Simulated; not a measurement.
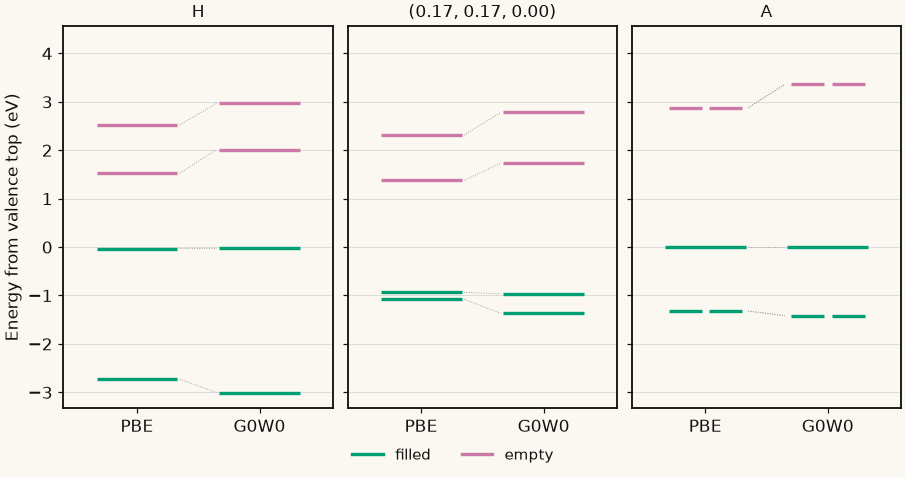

Levels at H, (0.17, 0.17, 0.00) and A in PBE and in G0W0, each set counted from its own valence top. Degenerate partners of corrected states are drawn at the same energy at named points, and can be missing at the others.

System: WSe2, space group P-6m2, 3 atoms in the cell, relaxed with r2SCAN+rVV10; a = 3.297 Å, c = 7.184 Å (hexagonal axes). Starting point: PBE, built-in PAW set, no spin polarisation, no spin-orbit coupling, 6×6×2 k mesh, 420 eV cutoff, fixed occupations. Many-body step: G0W0 with empty bands 254, screening cutoff 140 eV and frequency treatment contour deformation.

By how much does the gap open?

Over the k points that were corrected, the smallest gap goes from 1.38 eV in PBE (A to (0.17, 0.17, 0.00)) to 1.73 eV in G0W0 (A to (0.17, 0.17, 0.00)), a change of +0.35 eV (+26 %).

Is the correction a rigid shift of the empty levels?

Counted from the valence top, the lowest empty level moves by +0.48 eV at H, +0.35 eV at (0.17, 0.17, 0.00) and +0.48 eV at A; over the 14 points that were corrected the shifts run from +0.35 to +0.55 eV: a spread of 0.20 eV on a mean of 0.46 eV, so one scissor shift doesn't describe this level. Only two empty levels a point were corrected, so a higher one could drop under them. The top filled level also moves against the valence top, by −0.26 eV at M.

What are the quasiparticle weights at the band edges?

The quasiparticle weight (renormalisation factor) lies between 0.72 and 0.76 for the top filled and first empty levels.

| k point | PBE direct gap (eV) | G0W0 direct gap (eV) |
| --- | --- | --- |
| H | 1.56 | 2.04 |
| (0.17, 0.17, 0.00) | 2.31 | 2.70 |
| A | 2.88 | 3.36 |

The k mesh is coarse (spacing up to 0.44 Å⁻¹), so the values aren't converged. Spin-orbit coupling is left out, which matters for W and Se. The usual form of WSe2 is the layered 2H or 3R polytype. Bands, cutoffs and mesh are finite, so these values aren't at the basis limit.

Run time: the run behind this (3 atoms in its input) took 2.7 min (wall time) on 4 threads of Arm Neoverse V1, with a peak memory of 1.1 GiB. Launch command: `dft run input.yaml --threads 4 --pin off --max-ram 5529MiB --backend cpu --events-out ev --progress --plain --runs-dir out`. The host was shared with other jobs. The program was a development build.
